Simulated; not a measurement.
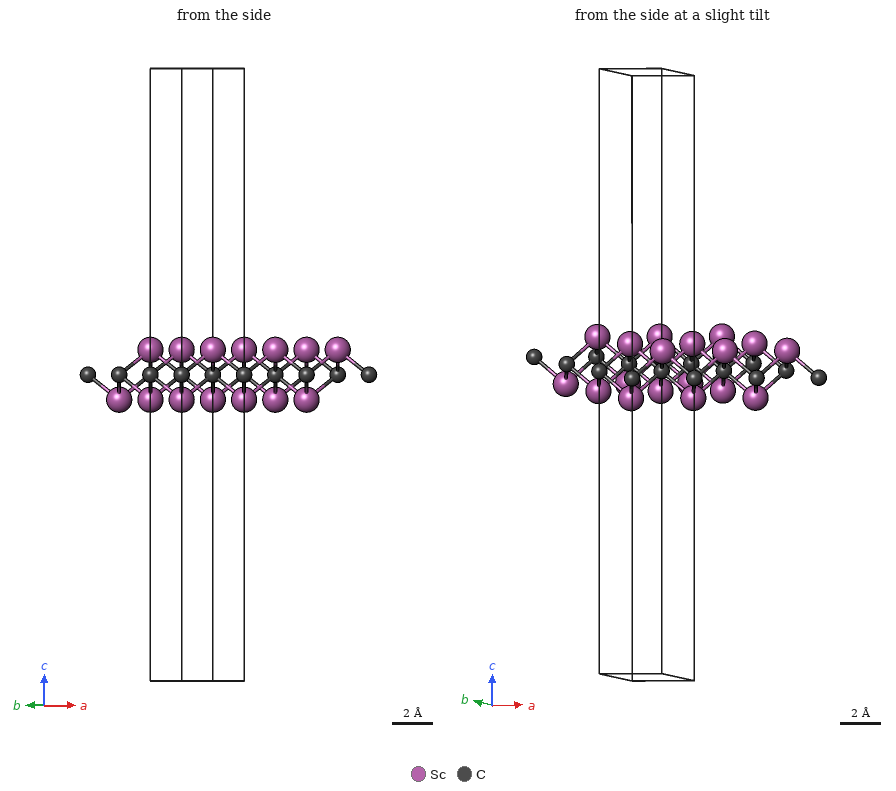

A ball-and-stick picture of a periodic sheet, seen from the side and from the side at a slight tilt. The surface normal points up in side views; the box is the simulation cell. 3×3 cells are drawn in the plane, with atoms at the edges repeated.

The cell holds 2 Sc, 1 C.

Question: Are the two faces alike, and what ends them?

Answer: The top face ends in Sc, the bottom face in Sc. The two faces are alike.

Question: What is its extent along the surface normal?

Answer: About 2.5 Å from the lowest to the highest atom, with about 28 Å of vacuum to the next image.

Question: How are the atomic planes stacked?

Answer: Three planes: Sc / C / Sc.

Question: What does the bonding look like?

Answer: The Sc atoms are each bonded to three C in a trigonal pyramidal arrangement at about 2.2 Å. C is coordinated by six Sc in an octahedral arrangement at about 2.2 Å. The contacts within bonding distance build Sc2C layers parallel to the surface.

The model was built from a structure based on an entry of the Materials Project, from which a slab or single sheet was cut. The cell was then strained or its atoms displaced on purpose. The atoms were relaxed in a fixed cell with the program, DFT PBE+D3(BJ), scalar-relativistic, plane waves, PAW.

The PBE+D3(BJ) relaxation behind this (3 atoms in its input) took 24 s on one thread (processor not recorded). The command was `dft run input.yaml --threads 1 --pin off --max-ram 3072MiB --backend cpu --events-out ev --progress --plain --runs-dir out`. The program was a development build.
